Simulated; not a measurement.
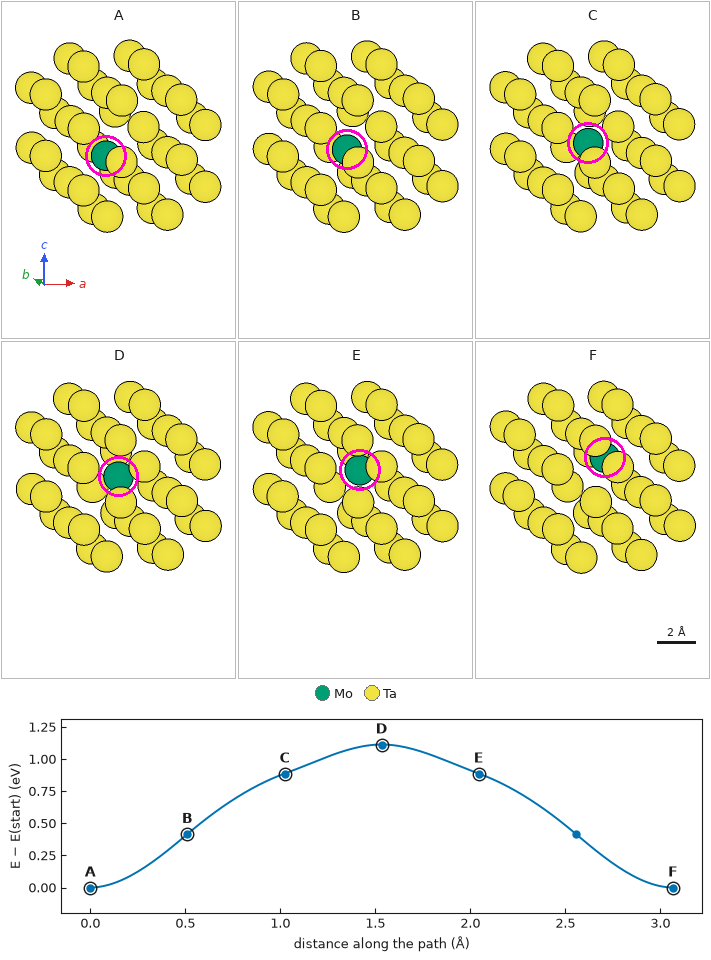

A nudged-elastic-band calculation for a defect cell of composition Ta14Mo (15 atoms in the cell). Images are numbered from 0 (start) to 6 (end). Frames A to F are images 0, 1, 2, 3, 4, 6. Style: spheres-only. Shown: the atoms within 5.7 Å of the middle of the path, slightly off an axis. The moving atom is ringed, with any periodic copies.

Level of theory: DFT PBE, scalar-relativistic, plane waves, PAW. Set-up: plane-wave cutoff 420 eV; k-point mesh 4 × 4 × 4; Gaussian smearing 0.1 eV; 5 movable images; climbing image.

Q: What happens along the path, and what is the barrier?

A: The Mo atom travels furthest, 3.06 Å from end to end, along [1 1 1], on a straight line. At the highest image its nearest neighbour (Ta) is 2.76 Å away, against 2.78 Å at the start, and the surrounding atoms stand up to 0.06 Å off the mean of their end positions. The barrier is about 1.11 eV in both directions, with image 3 at the top; the ends have the same energy. The band is converged.

Limits of the set-up: the periodic images lie only 6.6 Å apart, so the values are limited by the cell's size.

The run took 20 min on 4 threads of Arm Neoverse V2 (shared host), peak memory 4.3 GiB.
